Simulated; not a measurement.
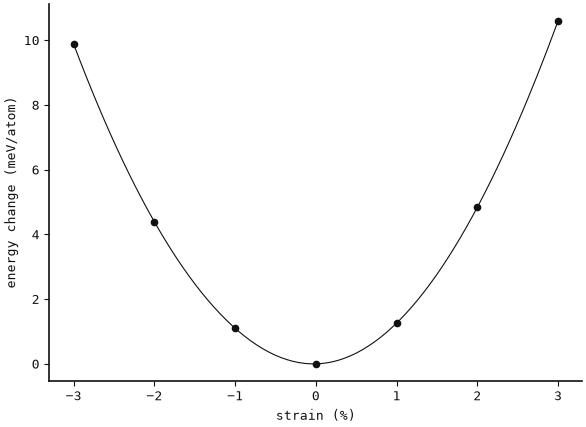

Plotted: energy change against strain.

How it was computed, with an electronic-structure code: energy, stress and cell of a relaxed crystal along a series of strains, atoms and what the cell freedom names relaxed within the symmetry; plane waves with PAW datasets, Γ-centred k mesh; energies extrapolated to zero smearing. Level: PBEsol, no spin polarisation.

For which of these solids was it computed?
A. AgB₂, P6/mmm (No. 191), 10.3 Å³/atom, strain kind biaxial ab
B. SiS₂, I-42d (No. 122), 21.7 Å³/atom, strain kind isotropic
C. SrTl, Pm-3m (No. 221), 32.5 Å³/atom, strain kind biaxial ab

Answer. C, SrTl: energy change from 0.00 meV/atom to 10.60 meV/atom. The others give: AgB₂, energy change from 0.00 meV/atom to 27.53 meV/atom; SiS₂, energy change from 0.00 meV/atom to 41.96 meV/atom.

For AgB₂, limits of the calculation: given cell holds a small stress on this mesh.

Time and hardware: 21 timed runs behind this (inputs of 2 to 12 atoms) took 6.7 to 43 s of wall time each (median 31 s), on one thread of various Arm Neoverse and Intel Xeon processors. The hosts were shared, and the program was a development build.
